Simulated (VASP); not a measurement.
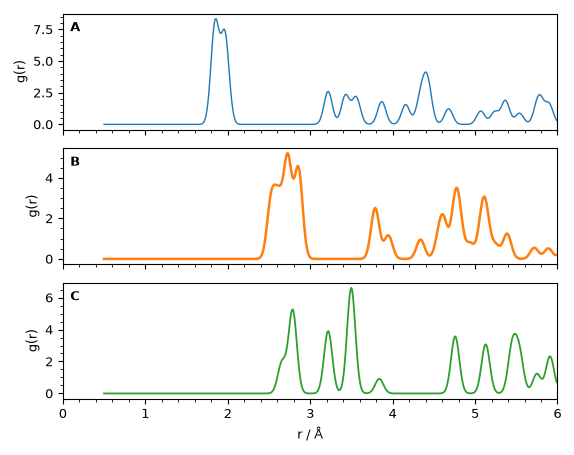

Partial pair correlation functions g(r) computed from the static structure of Al2O3, each distance broadened by a Gaussian of σ = 0.05 Å. It is based on an entry of the Crystallography Open Database, as set up for an electronic-structure calculation.

```
Al O
1.0
     4.76050    0.00000    0.00000
    -2.38025    4.12271    0.00000
     0.00000    0.00000   12.99560
Al O
12 18
Direct
  0.66667 0.33333 0.18549
  0.33333 0.66667 0.31451
  0.00000 0.00000 0.14784
  0.33333 0.66667 0.01883
  0.33333 0.66667 0.51883
  0.00000 0.00000 0.64784
  0.66667 0.33333 0.48117
  0.00000 0.00000 0.35216
  0.00000 0.00000 0.85216
  0.66667 0.33333 0.98117
  0.33333 0.66667 0.81451
  0.66667 0.33333 0.68549
  0.97335 0.64001 0.08333
  0.66667 0.02665 0.08333
  0.35999 0.33333 0.08333
  0.69332 0.69332 0.25000
  0.00000 0.30668 0.25000
  0.30668 0.00000 0.25000
  0.64001 0.97335 0.41667
  0.33333 0.35999 0.41667
  0.02665 0.66667 0.41667
  0.35999 0.02665 0.58333
  0.66667 0.64001 0.58333
  0.97335 0.33333 0.58333
  0.30668 0.30668 0.75000
  0.00000 0.69332 0.75000
  0.69332 0.00000 0.75000
  0.02665 0.35999 0.91667
  0.33333 0.97335 0.91667
  0.64001 0.66667 0.91667
```

**Which pair of elements belongs to which panel?**

panel A is Al–O (first distance 1.85 Å); panel B is O–O (first distance 2.53 Å); panel C is Al–Al (first distance 2.66 Å).

**Give the first two coordination shells of each pair (distances closer than 0.12 Å counted as one shell; neighbours averaged over all atoms of the first element).**

```
 pair  first shell (Å)  neighbours in it  second shell (Å)  neighbours in the second
 Al–O        1.85–1.97        6 O per Al              3.22                         3
  O–O        2.53–2.73         8 O per O              2.86                         4
Al–Al             2.66       1 Al per Al              2.79                         3
```

The PBE single point behind this (10 atoms in its input) took 2.5 min on one MPI rank of Intel Xeon Platinum 8488C (Sapphire Rapids). Command: `mpirun -np 1 vasp_std > vasp.out`. The host was shared, so the time is rough.
